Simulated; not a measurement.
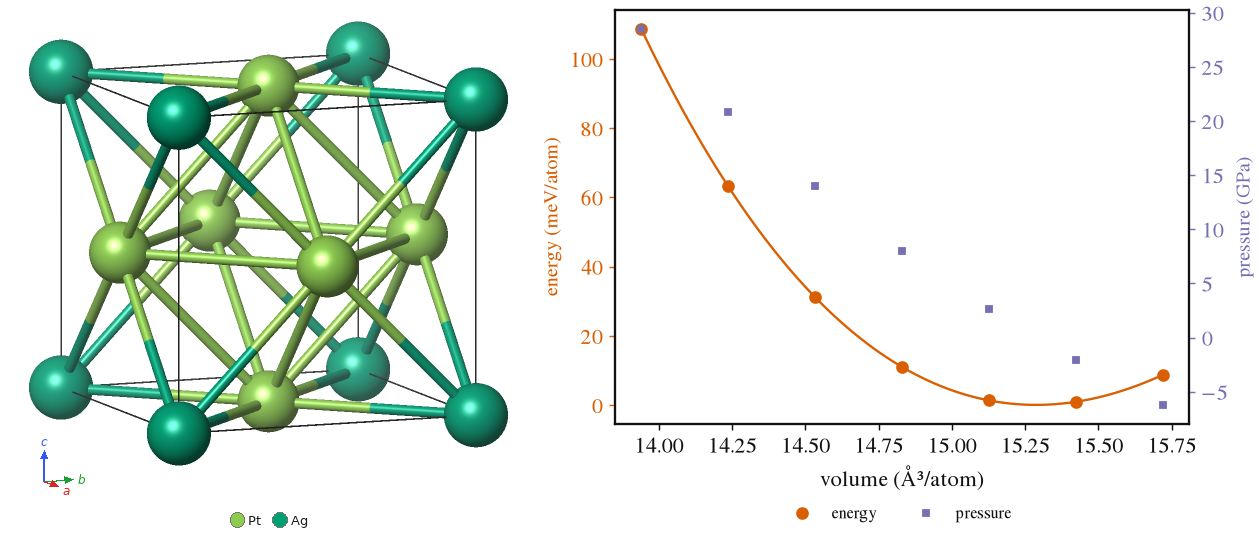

Plotted: energy and pressure against volume for AgPt₃, space group Pm-3m (No. 221). The conventional cell is drawn beside the plot.

The given structure:
```
CELL_PARAMETERS angstrom
3.90000 0.00000 0.00000
0.00000 3.90000 0.00000
0.00000 0.00000 3.90000
ATOMIC_POSITIONS crystal
Pt 0.50000 0.50000 0.00000
Pt 0.50000 0.00000 0.50000
Pt 0.00000 0.50000 0.50000
Ag 0.00000 0.00000 0.00000
```

Calculation: plane-wave DFT, no spin polarisation; energies at scaled volumes of the given cell, shape and fractions fixed, counted from the fit's minimum, third-order Birch-Murnaghan fit. Level: PBEsol.

```json
{"setting": "k mesh", "value": "7×7×7"}
{"setting": "occupations", "value": "Fermi–Dirac"}
{"setting": "smearing width", "value": "0.05 eV"}
{"setting": "potentials", "value": "built-in PAW"}
{"setting": "wave cutoff", "value": "420 eV"}
{"setting": "density cutoff", "value": "1680 eV"}
```

Give the fitted equation-of-state parameters.

A third-order Birch–Murnaghan fit gives V0 = 15.29 Å³/atom, B0 = 241 GPa and B′ = 5.4.

How does the pressure vary with volume?

It falls from 28.52 GPa at volume 13.94 Å³/atom to −6.22 GPa at 15.72 Å³/atom, and changes sign near 15.29 Å³/atom.

Caveats: spin-orbit coupling left out, heavy elements.

A run of the PBEsol equation of state behind this (4 atoms in its input) took 13 s of wall time on one thread of Intel Xeon at 2.3 GHz. The host was shared with other jobs. The program was a development build.
